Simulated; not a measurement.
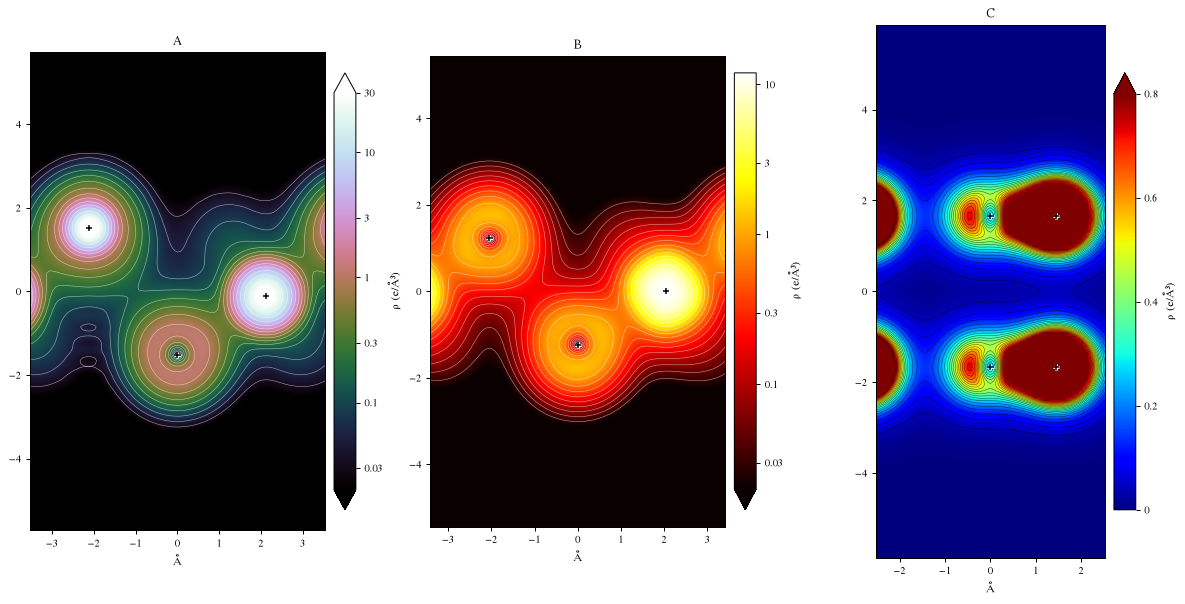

The valence pseudo-density of 3 systems, each on a plane through atoms (crosses mark nuclei in the plane).

These are results of DFT PBE+D3(BJ), scalar-relativistic, plane waves, PAW, not measurements.

System 1: BN (slab), the (110) plane of the calculation cell, a cut from vacuum to vacuum. 

System 2: HfSeS (slab), the (110) plane of the calculation cell, a cut from vacuum to vacuum. 

```xyz
3
Lattice="3.6754 0.0000 0.0000 -1.8377 3.1830 0.0000 0.0000 0.0000 23.5717" Properties=species:S:1:pos:R:3 pbc="T T T"
S     0.0000    2.1220    4.5001
Hf    1.8377    1.0610    5.9009
Se    0.0000    0.0000    7.5359
```

System 3: PtS2 (slab), the (110) plane of the calculation cell, a cut from vacuum to vacuum. 

```xyz
3
Lattice="3.5414 0.0000 0.0000 -1.7707 3.0670 0.0000 0.0000 0.0000 22.4672" Properties=species:S:1:pos:R:3 pbc="T T T"
S     1.7707    1.0223    4.4999
Pt    0.0000    0.0000    5.7417
S     0.0000    2.0447    6.9835
```

Match each panel to its system.

Answer. Panel A is system 2, HfSeS: the plane holds S, Hf and Se. Hf–S (2.54 Å): ρ at the midpoint is about 0.46 e/Å³. Panel B is system 3, PtS2: the plane holds S and Pt. Pt–S (2.39 Å): the density is about 0.67 e/Å³ at the midpoint. Panel C is system 1, BN: the plane holds B and N. B–N (1.45 Å): ρ is about 1.8 e/Å³ halfway.

Timing: 3 timed runs behind this (PBE+D3(BJ) single point; inputs of 3 to 4 atoms) needed 2.7 to 11 s of wall time each, on one thread of Arm Neoverse V2 or Intel Xeon Platinum 8488C (Sapphire Rapids). Launch command: `dft run input.yaml --threads 1 --pin off --max-ram 3072MiB --backend cpu --events-out ev --progress --plain --runs-dir out`. The hosts were shared, and the program was a development build.
